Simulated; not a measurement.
# Be2C: how the settings move a relaxation

How sensitive is a relaxation of Be2C to its settings? A reference run comes first, then two runs with altered input.

Method: reference: DFT, PBEsol, PAW with the program's default frozen-core files, scalar-relativistic; relaxation of cell and atoms.

## 1. The system as given

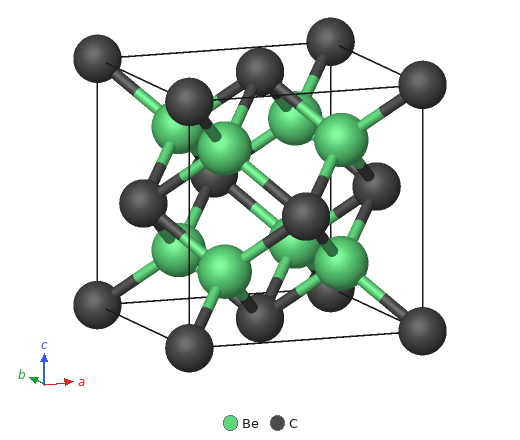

The starting structure, seen slightly off an axis (beryllium green, carbon dark grey). Atoms on the faces are drawn again on the opposite ones. The cell drawn here is the conventional one.

Coordinates:

```cif
data_structure
_symmetry_space_group_name_H-M 'Fm-3m'
_symmetry_Int_Tables_number 225
_cell_length_a 4.3300
_cell_length_b 4.3300
_cell_length_c 4.3300
_cell_angle_alpha 90.000
_cell_angle_beta 90.000
_cell_angle_gamma 90.000
_cell_volume 81.18
loop_
_atom_site_label
_atom_site_type_symbol
_atom_site_symmetry_multiplicity
_atom_site_Wyckoff_symbol
_atom_site_fract_x
_atom_site_fract_y
_atom_site_fract_z
_atom_site_occupancy
Be1 Be 8 c 0.25000 0.75000 0.75000 1
C1 C 4 a 0.00000 0.00000 0.00000 1
```

## 2. The reference run

input.yaml reads:

```yaml
crystal:
  lattice:
    - [0.0, 2.165, 2.165]
    - [2.165, 0.0, 2.165]
    - [2.165, 2.165, 0.0]
  atoms:
    - { symbol: Be, position: [0.25, 0.25, 0.25] }
    - { symbol: Be, position: [0.75, 0.75, 0.75] }
    - { symbol: C, position: [0.0, 0.0, 0.0] }
kpoints:
  mp_grid: { grid: [14, 14, 14] }
scf:
  occupations: { method: fermi_dirac, width: 0.05 }
hamiltonian:
  xc: pbesol
  pseudopotentials: { kind: paw }
relax:
  f_tol: 0.002
  max_steps: 80
  cell: {}
output:
  forces: true
  stress: true
```

Command:

```bash
$ dft run input.yaml --threads 2 --pin off --max-ram 5120MiB --backend cpu --events-out ev --progress --plain --runs-dir out
```

Excerpt of the output:

```text
[...]
Basis set: ecut = 420 eV, 411 PW (Γ), exchange–correlation on 48×48×48 points (8 copies of the dense FFT grid, shifted against one another)
[...]
k-points: 104 of 2744
[...]
SCF iter   1: F=—  HF=-428.168923 eV  |F-HF|=—  |Δ(HF+E_count)|=         —  Δρ=5.29e-3  dr2=6.96e-3  ethr=1.77e-3  ⟨swp⟩=5.3  Hψ=6213  notcnv=0
preconditioner: auto → none  [insulator: Δε(μ)=1.008 eV  Ē_g=13.840 eV  σ=0.050 eV  W_gap=1.00  n_scr=0 (ndim 8)  ℏωp=23.3 eV  f_vac=0.000  D(μ)=0.00/eV (n_scr^D=0)  ε∞_Penn≈3.8]
SCF iter   2: F=—  HF=-428.166813 eV  |F-HF|=—  |Δ(HF+E_count)|=   2.11e-3  Δρ=1.35e-3  dr2=2.76e-4  ethr=8.70e-5  ⟨swp⟩=2.3  Hψ=1980  notcnv=0
[...]
relax step   1: F+E_penalty+E_count = -428.16664967 eV  Δ(F+E_penalty+E_count) = +0.000e0 eV  max|allowed force component| = 3.701e-17 eV/Å  Δτ_max = 0.0000 Å  P = -2.696 GPa  Ω = 20.296 Å³  (6 SCF iters, dr2 threshold 1.00e-7 eV, accepted)
[...]
relax step   2: F+E_penalty+E_count = -428.16846207 eV  Δ(F+E_penalty+E_count) = -1.812e-3 eV  max|allowed force component| = 1.658e-16 eV/Å  Δτ_max = 0.0000 Å  P = -1.477 GPa  Ω = 20.173 Å³  energy of the carried Pulay correction = +2.127e-4 eV  (4 SCF iters,
[...]
Basis set: ecut = 420 eV, 387 PW (Γ), exchange–correlation on 48×48×48 points (8 copies of the dense FFT grid, shifted against one another)
[...]
relax step   3: F+E_penalty+E_count = -428.16938724 eV  Δ(F+E_penalty+E_count) = -9.252e-4 eV  max|allowed force component| = 1.365e-16 eV/Å  Δτ_max = 0.0000 Å  P = +0.024 GPa  Ω = 20.026 Å³  energy of the carried Pulay correction = +4.687e-4 eV  (4 SCF iters,
[...]
SCF iter   3: F=—  HF=-428.168904 eV  |F-HF|=—  |Δ(HF+E_count)|=   3.37e-8  Δρ=6.42e-6  dr2=5.52e-9  ethr=4.07e-10  ⟨swp⟩=2.0  Hψ=1234  notcnv=0
SCF iter   4: F=-428.168904 eV  HF=-428.168904 eV  |F-HF|=1.16e-11  |Δ(HF+E_count)|=  8.69e-10  Δρ=6.76e-7  dr2=2.47e-11  ethr=1.00e-12  ⟨swp⟩=4.3  Hψ=3671  notcnv=0
[...]
relax step   4: F+E_penalty+E_count = -428.16890367 eV  Δ(F+E_penalty+E_count) = +4.836e-4 eV  max|allowed force component| = 1.550e-16 eV/Å  Δτ_max = 0.0000 Å  P = -0.012 GPa  Ω = 20.026 Å³  stress off target by 1.21e-2 GPa  SCF on the basis re-selected at th
[...]
SCF converged after 4 iterations
Free energy (F): -428.168904 eV
[...]
E sigma→0 (E₀):  -428.168904 eV
[...]
Fermi energy:    10.241856 eV
[...]
  P = ⅓ Tr σ = -0.0121 GPa (-0.121 kbar)
--- Relaxed structure (3 steps of the walk, 3 accepted, 1 SCFs on fresh bases) ---
[...]
```

It took 2 s on 2 threads of Arm Neoverse V2, shared host; peak memory 0.29 GiB.

## 3. A run with other settings

input.yaml: that of step 2 with these lines changed.

```diff
@@ -10,5 +10,5 @@
 kpoints:
-  mp_grid: { grid: [14, 14, 14] }
+  mp_grid: { grid: [10, 10, 10] }
 scf:
-  occupations: { method: fermi_dirac, width: 0.05 }
+  occupations: { method: fixed }
 hamiltonian:
@@ -23 +23,7 @@
   stress: true
+  write_density: true
+  write_potential: true
+  elf: true
+  volumetric_format: npy
+basis:
+  ecutrho_ratio: 6
```

Command:

```bash
$ dft run input.yaml --threads 2 --pin off --max-ram 5120MiB --backend cpu --events-out ev --progress --plain --runs-dir out
```

What it wrote, cut to the lines that bear on the results:

```text
[...]
Pseudopotentials: kind: paw
Pseudopotential: Be, paw, valence charge 2, recommended cutoff 420 eV (normal), Be.paw
Pseudopotential: C, paw, valence charge 4, recommended cutoff 420 eV (normal), C.paw
Functional definition: PBEsol
[...]
Crystal: 3 atoms, lattice volume = 20.296 Å³
Basis set: ecut = 420 eV, 411 PW (Γ), exchange–correlation on 54×54×54 points (8 copies of the dense FFT grid, shifted against one another)
Bands: 8, of which v1, the nominal top of the filled ones, is band 4 counted from 1 (3 counted from 0)
Symmetry: 48 space group operations
Space group: Fm-3m (ITA 225), of the structure as read, at distance tolerance 2.7e-5 Å
k-points: 47 of 1000
[...]
SCF iter   1: F=—  HF=-428.168803 eV  |F-HF|=—  |Δ(HF+E_count)|=         —  Δρ=5.29e-3  dr2=6.95e-3  ethr=1.77e-3  ⟨swp⟩=4.5  Hψ=2516  notcnv=0  defer=48
[...]
relax step   1: F+E_penalty+E_count = -428.16654752 eV  Δ(F+E_penalty+E_count) = +0.000e0 eV  max|allowed force component| = 3.932e-17 eV/Å  Δτ_max = 0.0000 Å  P = -2.699 GPa  Ω = 20.296 Å³  (6 SCF iters, accepted)
[...]
relax step   3: F+E_penalty+E_count = -428.16929282 eV  Δ(F+E_penalty+E_count) = -9.280e-4 eV  max|allowed force component| = 1.480e-16 eV/Å  Δτ_max = 0.0000 Å  P = +0.024 GPa  Ω = 20.026 Å³  energy of the carried Pulay correction = +4.717e-4 eV  (4 SCF iters, dr2 threshold 3.00e-7 eV, accepted)
[...]
relax step   4: F+E_penalty+E_count = -428.16882817 eV  Δ(F+E_penalty+E_count) = +4.646e-4 eV  max|allowed force component| = 1.850e-16 eV/Å  Δτ_max = 0.0000 Å  P = -0.012 GPa  Ω = 20.026 Å³  stress off target by 1.22e-2 GPa  SCF on the basis re-selected at this cell (its energy is not [...]
SCF converged after 4 iterations
Free energy (F): -428.168828 eV
[...]
E sigma→0 (E₀):  -428.168828 eV
Fermi energy:    9.691150 eV
[...]
--- Forces (eV/Å), atoms counted from 1 ---
  atom   1  Be     0.00000000     0.00000000     0.00000000
  atom   2  Be    -0.00000000    -0.00000000    -0.00000000
  atom   3  C     -0.00000000     0.00000000     0.00000000
[...]
--- Stress (GPa, compression-positive) ---
       -0.012195      -0.000000       0.000000
       -0.000000      -0.012195      -0.000000
       -0.000000      -0.000000      -0.012195
  P = ⅓ Tr σ = -0.0122 GPa (-0.122 kbar)
--- Band table (eV; the first three rows and the last of 47) ---
  k-point 0: bands = ["-5.4254", "9.6911", "9.6911", "9.6911", "13.8079", "13.8079", "13.8079", "16.5313"]
[...]
--- Relaxed structure (3 steps of the walk, 3 accepted, 1 SCFs on fresh bases) ---
  F+E_penalty+E_count = -428.16882817 eV   max|allowed force component| = 1.850e-16 eV/Å   (the final SCF, on the basis selected at the relaxed cell)
  cell:  # Å, volume = 20.0261 Å³
    - [2.947752336218113e-34, 2.1553700684549058, 2.1553700684549058]
    - [2.1553700684549058, 6.958367432423039e-34, 2.1553700684549058]
    - [2.1553700684549058, 2.1553700684549058, 3.8872115547832365e-34]
  atoms:
    - { symbol: Be, position: [0.25, 0.25, 0.25] }
    - { symbol: Be, position: [0.75, 0.75, 0.75] }
    - { symbol: C, position: [3.196910271428005e-35, 1.0810807681157409e-36, -3.938222798135948e-35] }
```

Run time: 1.3 s. Hardware: 2 threads of Arm Neoverse V2, shared host; peak memory 0.28 GiB.

## 4. Checking the result

The program finished normally. That alone doesn't make the input a sound one.

Fixed occupations are right only where a gap separates filled from empty bands at every k-point. This system has one (1.08 eV on the mesh), so they are sound here.

The occupations need no remedy; a run with other occupations serves as a check.

Changing the k-point mesh, smearing and numerical grids leaves the energy as it was (0.0 meV/atom).

## 5. A further run, with the input changed

input.yaml: that of step 2 with these lines changed.

```diff
@@ -10,5 +10,5 @@
 kpoints:
-  mp_grid: { grid: [14, 14, 14] }
+  mp_grid: { grid: [10, 10, 10], shift: [0.5, 0.5, 0.5] }
 scf:
-  occupations: { method: fermi_dirac, width: 0.05 }
+  occupations: { method: fixed }
 hamiltonian:
@@ -23 +23,5 @@
   stress: true
+  write_density: true
+  write_potential: true
+  elf: true
+  volumetric_format: npy
```

Command:

```bash
$ dft run input.yaml --threads 2 --pin off --max-ram 5120MiB --backend cpu --events-out ev --progress --plain --runs-dir out
```

What it wrote, cut to the lines that bear on the results:

```text
Warning: crystal.symmetry: narrowed to the stabiliser of the k-point mesh — unitary ops 48 → 12; excluded 36 operations that carry a point of the 10×10×10 mesh (shift [0.5, 0.5, 0.5]) off the mesh (the run samples exactly the mesh kpoints.mp_grid names, as under crystal.symmetry.detect: [...]
[... 4 set-up lines as earlier in the session ...]
[...]
Crystal: 3 atoms, lattice volume = 20.296 Å³
Basis set: ecut = 420 eV, 411 PW (Γ), exchange–correlation on 48×48×48 points (8 copies of the dense FFT grid, shifted against one another)
Bands: 8, of which v1, the nominal top of the filled ones, is band 4 counted from 1 (3 counted from 0)
Symmetry: 12 space group operations
k-points: 110 of 1000
[...]
  atom   3  C     -0.00000000    -0.00000000     0.00000000
[...]
--- Stress (GPa, compression-positive) ---
       -0.010597       0.000806       0.000806
        0.000806      -0.010597       0.000806
        0.000806       0.000806      -0.010597
  P = ⅓ Tr σ = -0.0106 GPa (-0.106 kbar)
--- Band table (eV; the first three rows and the last of 110) ---
  k-point 0: bands = ["-5.3852", "9.2895", "9.6041", "9.6041", "13.9336", "13.9336", "14.0910", "16.6214"]
[...]
--- Relaxed structure (3 steps of the walk, 3 accepted, 1 SCFs on fresh bases) ---
  F+E_penalty+E_count = -428.16891771 eV   max|allowed force component| = 8.357e-6 eV/Å   (the final SCF, on the basis selected at the relaxed cell)
  cell:  # Å, volume = 20.0262 Å³
    - [2.717094959380288e-6, 2.1553776618909652, 2.1553776618909652]
    - [2.1553776618909652, 2.717094959381713e-6, 2.1553776618909652]
    - [2.1553776618909652, 2.1553776618909652, 2.7170949593810003e-6]
  atoms:
    - { symbol: Be, position: [0.25000071655404627, 0.25000071655404627, 0.25000071655404627] }
    - { symbol: Be, position: [0.749999283445954, 0.749999283445954, 0.7499992834459538] }
    - { symbol: C, position: [-3.2603269717253726e-23, -1.7632415262334313e-38, -1.869036017807437e-36] }
```

Run time: 2.2 s. Hardware: 2 threads of Arm Neoverse V2, shared host; peak memory 0.3 GiB.

## 6. Can this result be trusted?

The program finished normally, with warnings (symmetry narrowed by mesh). Its log warns: «crystal.symmetry: narrowed to the stabiliser of the k-point mesh — unitary ops 48 → 12; excluded 36 operations that carry a point of the 10×10×10 mesh (shift [0.5, 0.5 ...»

Fixed occupations are right only where a gap separates filled from empty bands at every k-point. This system has one (1.36 eV on the mesh), so they are sound here.

The occupations need no remedy; a run with other occupations serves as a check.

Changing the k-point mesh and smearing moves the energy by 0.0 meV/atom (σ→0 values), and the gap on the mesh goes from 1.08 to 1.36 eV. More than one kind of setting changed, and this run alone doesn't tell their shares apart. A gap read on a mesh depends on which points the mesh holds, and a coarse mesh shifts the density too.

## 7. Side by side

| run | ending | energy change | pressure (GPa) | gap (eV) | force (eV/Å) | cycles | time |
| --- | --- | --- | --- | --- | --- | --- | --- |
| reference | converged | 0 | 0.0 | 1.08 | 0.00 | 18 | 2 s |
| 1: mp_grid.grid [10, 10, 10], occupations.method fixed, ecutrho_ratio 6 | converged | 0.0 meV/atom (σ→0) | 0.0 | 1.08 | 0.00 | 18 | 1.3 s |
| 2: mp_grid.grid [10, 10, 10], mp_grid.shift [0.5, 0.5, 0.5], occupations.method fixed | converged | 0.0 meV/atom (σ→0) | 0.0 | 1.36 | 0.00 | 18 | 2.2 s |

Times don't compare one to one where runs were asked for different outputs or read a saved state (see the inputs); cycles may leave out searches for a lower state.

**Reading.** Of the converged runs whose energies compare with the reference's, none moves it noticeably.

The gaps are Kohn-Sham values of a semilocal functional, not quasiparticle or optical gaps. Such gaps usually fall short of the measured ones.
